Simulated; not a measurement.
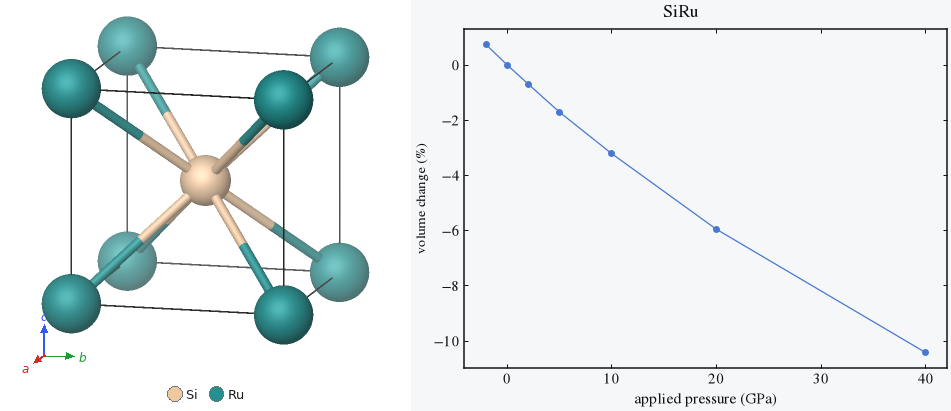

The picture above shows the volume change against applied pressure for SiRu, space group Pm-3m (No. 221). The conventional cell is drawn beside the plot.

Cell as given: a = 2.913 Å, b = 2.913 Å, c = 2.913 Å, α = 90.00°, β = 90.00°, γ = 90.00°; 2 atoms.

How it was computed, with an electronic-structure code: volume, enthalpy and cell of a crystal along a series of hydrostatic pressures at zero temperature, keeping its symmetry; changes are against the given cell; the k mesh follows the cell and the gap; plane waves with PAW datasets, Γ-centred k mesh. Level: r2SCAN, no spin polarisation.

```
                        setting     value
                    wave cutoff    500 eV
                    occupations  Gaussian
        k mesh at zero pressure  14×14×14
smearing width at zero pressure    0.1 eV
```

**What does the volume change do across the range?**

It falls from 0.73 % at applied pressure −2 GPa to −10.43 % at 40 GPa.

**Is there a gap?**

No, the levels on the k mesh show a metal at every point.

Time and hardware: 7 timed runs behind this (inputs of 2 atoms) took 14 to 43 s of wall time each (median 38 s), on one thread of Intel Xeon Platinum 8488C (Sapphire Rapids), where recorded. For example: r2SCAN cell relaxation, 14 s. Some hosts were shared, so the times are rough. The program was a development build.
